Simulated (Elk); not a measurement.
# A series of single points on TiAs

System: TiAs (4 atoms in the cell).
Method: Kohn-Sham DFT of a periodic cell, PBEsol, APW+lo converged, no spin polarisation (Elk 11.2.3 (patched build)).

The 7 runs differ only in the geometry, by an even scaling of the cell at fixed fractional positions. The structure derives from a Materials Project entry.

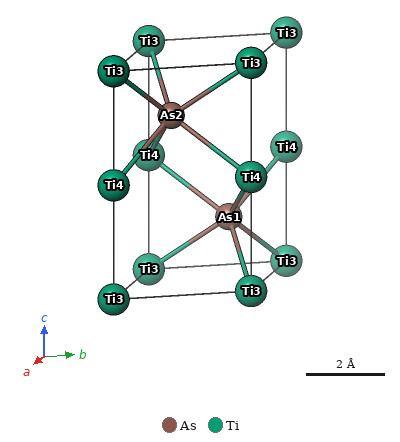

Figure 1. The structure of run 4 (ball-and-stick view of the cell of the calculation, seen slightly off an axis; atoms are numbered from 1 in the order of the input). An atom can appear more than once, as a periodic image.

## Input of run 4
```
tasks
  0

xctype
  22

rgkmax
  10.0

gmaxvr
  20.0

lmaxapw
  10

lmaxo
  10

nrmtscf
  1.5

nxlo
  2

lorbcnd
  .true.

nempty
  8

epspot
  1e-06

epsengy
  1e-05

maxscl
  120

stype
  3

swidth
  0.001837466

tforce
  .true.

sppath
  './'

avec
  6.95454646643 0.00000000000 0.00000000000
  -3.47727323321 6.02281391174 0.00000000000
  0.00000000000 0.00000000000 11.38308097154

atoms
  2
  'As.in'
  2
  0.3333333333 0.6666666667 0.2500000000   0.000 0.000 0.000
  0.6666666667 0.3333333333 0.7500000000   0.000 0.000 0.000
  'Ti.in'
  2
  0.0000000000 0.0000000000 0.0000000000   0.000 0.000 0.000
  0.0000000000 0.0000000000 0.5000000000   0.000 0.000 0.000

ngridk
  8 8 5
```

Command:
```bash
OMP_NUM_THREADS=8 elk
```

Run 5 has the same physical settings and fractional positions; its lattice vectors (Å) are:
```
   3.704560    0.000000    0.000000
  -1.852280    3.208243    0.000000
   0.000000    0.000000    6.063560
```

## Results, with one run withheld

| run | volume per atom (Å³) | free energy per atom, from the lowest run given (meV) |
| --- | --- | --- |
| 1 | 16.603 | 7.29 |
| 2 | 16.957 | 0.51 |
| 3 | 17.310 | 0.00 |
| 4 | 17.663 | 5.11 |
| 5 | 18.017 | ? |
| 6 | 18.370 | 29.96 |
| 7 | 18.723 | 48.72 |

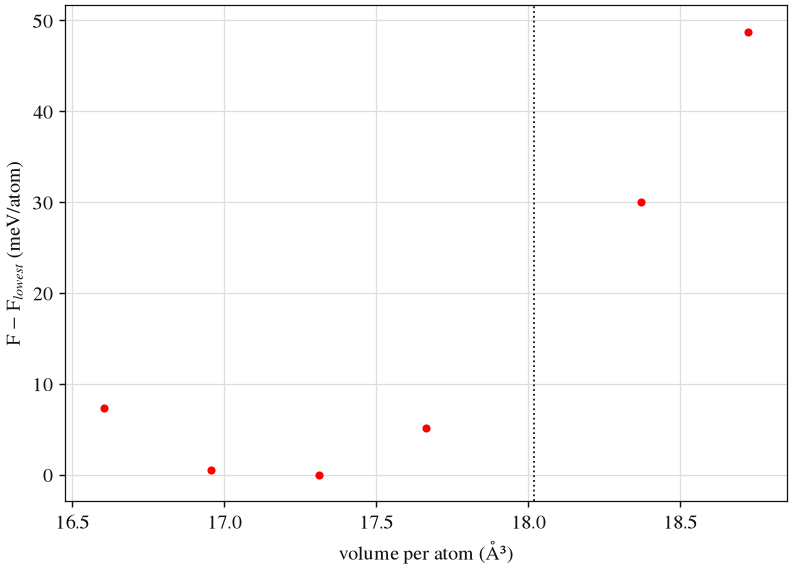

Figure 2. Free energy per atom of the runs given; the dotted line marks run 5.

Fit the runs given and predict run 5.

A cubic polynomial in V^(−2/3) (the Birch–Murnaghan form), fitted to the 6 runs given, misses them by at most 0.01 meV per atom. With x = V^(−2/3) − 0.14792 Å⁻², it reads F = 3.3878 − 3270.4 x + 6.8631e+05 x² + 4.8559e+05 x³ (meV per atom). At run 5 it gives 15.28 meV per atom, and the run itself gives 15.28. The fit has its minimum at 17.162 Å³ per atom, where V d²F/dV² gives 129 GPa. Cell shape and fractional positions are held, so this is the stiffness under even scaling; the relaxed bulk modulus wasn't computed.

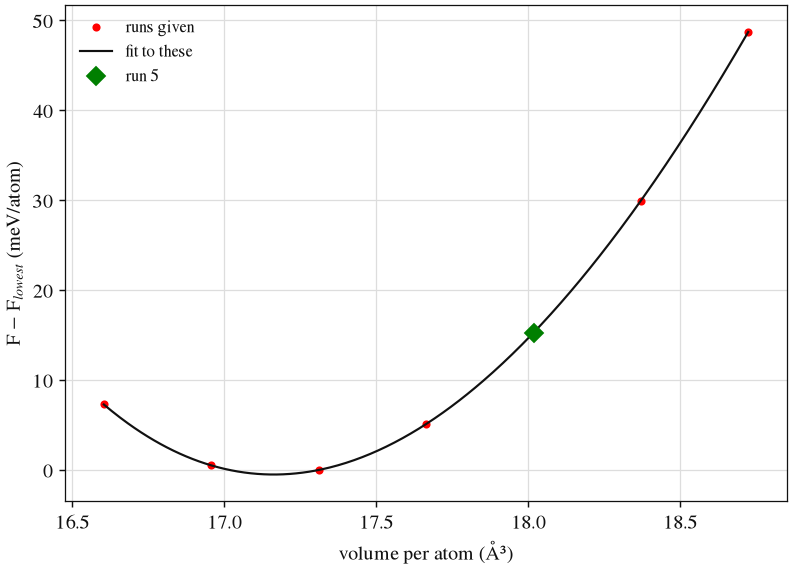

Figure 3. The fit and the withheld run.

## End of the output (run 5)
```
[...]
 total charge                :    110.0000000
 error                       :   0.5319922964E-03

┌──────────────────────────────┐
│ Self-consistent loop stopped │
└──────────────────────────────┘

Warning : core states of species 1 leak from the muffin-tin :   0.2671080101E-03

Wrote STATE.OUT

Warning : forces can be off the total's slope at a low rgkmax or by a GGA

Forces :
 species :    1 (As)
  atom :    1
   Hellmann-Feynman          :    -0.00000000    0.00000000    0.00000000
   IBS                       :     0.00000000    0.00000000    0.00000000
   total force               :    -0.00000000    0.00000000    0.00000000
   total magnitude           :     0.00000000
  atom :    2
   Hellmann-Feynman          :    -0.00000000   -0.00000000    0.00000000
   IBS                       :     0.00000000    0.00000000   -0.00000000
   total force               :     0.00000000   -0.00000000   -0.00000000
   total magnitude           :     0.00000000
 species :    2 (Ti)
  atom :    1
   Hellmann-Feynman          :    -0.00000000    0.00000000    0.00000000
   IBS                       :     0.00000000   -0.00000000   -0.00000000
   total force               :    -0.00000000    0.00000000   -0.00000000
   total magnitude           :     0.00000000
  atom :    2
   Hellmann-Feynman          :     0.00000000    0.00000000    0.00000000
   IBS                       :    -0.00000000    0.00000000   -0.00000000
   total force               :    -0.00000000    0.00000000    0.00000000
   total magnitude           :     0.00000000
```

Warnings of the run: core states of species 1 leak from the muffin-tin; forces can be off the total's slope: 2 to 8 per cent in diamond at rgkmax 7 and under, 4e-4 Ha/bohr in iron by PBE: check them with a larger rgkmax.

Time and hardware: 7 timed runs behind this (PBEsol equation of state; inputs of 4 atoms) took 61 to 68 s of wall time each (median 65 s), on 8 threads of Intel Xeon Platinum 8488C (Sapphire Rapids). The hosts were shared, so the times are rough.
